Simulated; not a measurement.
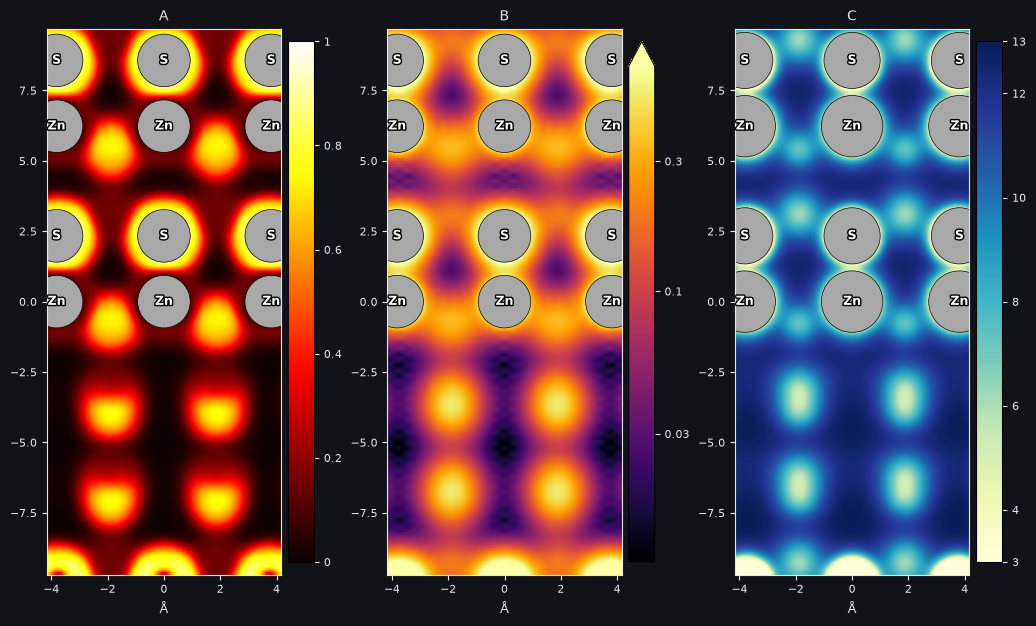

ZnS: 3 fields on the (100) plane of the conventional cell, with unlabelled colour scales. Grey discs cover the atomic cores.

Space group P6₃mc; computed pressure about 2 GPa in this cell.

These are results of Kohn-Sham DFT of a periodic cell, PBE, SPMS NC, not measurements.

Q: Which field does each panel show? The fields are: electron localisation function, electrostatic potential energy of an electron and valence pseudo-density.

A: Panel A: electron localisation function. Panel B: valence pseudo-density. Panel C: electrostatic potential energy of an electron (low next to the atoms, rising into the space between them). From the grid: Zn–S (2.34 Å): ρ at the midpoint is about 0.49 e/Å³; the ELF peaks at about 0.90 in the valence shell of S, 0.8 Å from its nucleus, and is about 0.55 at the midpoint.

Time and hardware: a run of the PBE single point behind this (12 atoms in its input) took 72 s of wall time on 2 threads of AMD EPYC 7R43 (Zen 3). The host was shared, so the time is rough. The program was a development build.
